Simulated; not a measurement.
SrBi$_{3}$

Input

```
crystal:
  lattice:
    - [5.0800428643, 0.0, 0.0]
    - [0.0, 5.0800428643, 0.0]
    - [0.0, 0.0, 5.0800428643]
  atoms:
    - { symbol: Sr, position: [0.0, 0.0, 0.0] }
    - { symbol: Bi, position: [0.5, 0.5, 0.0] }
    - { symbol: Bi, position: [0.5, 0.0, 0.5] }
    - { symbol: Bi, position: [0.0, 0.5, 0.5] }
basis:
  ecutwfc: 420
kpoints:
  mp_grid: { grid: [8, 8, 8] }
hamiltonian:
  xc: pbe
  dispersion: d3bj
scf:
  occupations: { method: gaussian, width: 0.1 }
output:
  forces: true
  stress: true
  eigenvalues: true
  write_density: true
  write_potential: true
  elf: true
  volumetric_format: npy
relax:
  adjacent_minimum: "off"
  f_tol: 0.005
  max_steps: 50
  cell: { stress_tol: 0.05 }
```

Launched as:

```sh
dft run input.yaml --threads 2 --pin off --max-ram 5120MiB --backend cpu --events-out ev --progress --plain --runs-dir out
```

Below, planes, directions and counts refer to the conventional cell (a = 4.99 Å, b = 4.99 Å, c = 4.99 Å, α = 90.00°, β = 90.00°, γ = 90.00°).

The fields are those of the relaxed geometry.

Space group Pm-3m; a cell that goes back to a database of computed crystals (as listed there, or changed since), not necessarily the ambient phase; computed without spin polarisation.

Method: DFT PBE+D3(BJ), scalar-relativistic, plane waves, PAW.

Q: Predict the valence pseudo-density and electron localisation function between the atoms.

A: Sr–Bi (3.53 Å): the density is about 0.1 e/Å³ at the midpoint, with its minimum of 0.09 e/Å³ about 1.6 Å from Sr; the ELF peaks at about 0.50 in the valence shell of Bi, 1.4 Å from its nucleus, and drops to about 0.05 between the two atoms; no localised pair shows between them.

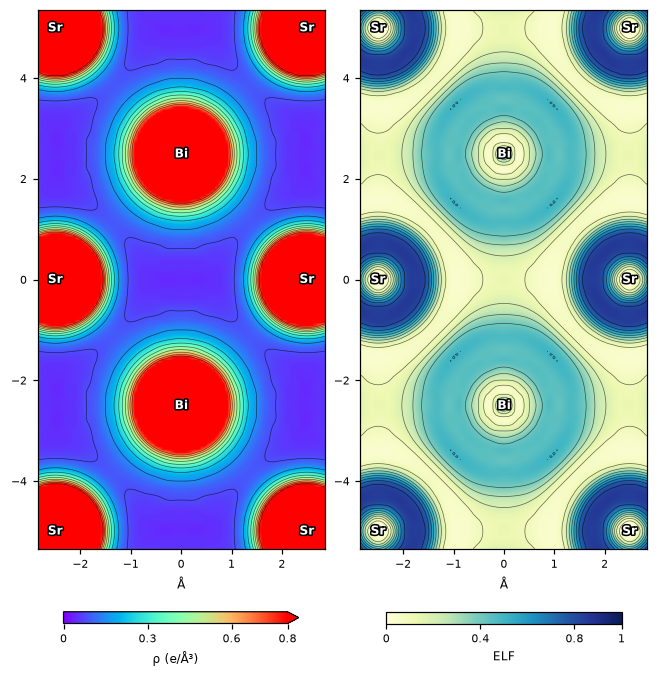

Computed valence pseudo-density and electron localisation function on the (010) plane of the conventional cell, in this order. 

In a PAW calculation such maps are meaningful between the atoms, not at the nuclei.

Run time: the PBE+D3(BJ) cell relaxation behind this (4 atoms in its input) took 41 s on 2 threads of Arm Neoverse N1, with a peak memory of 0.46 GiB. The host was shared with other jobs. The program was a development build.
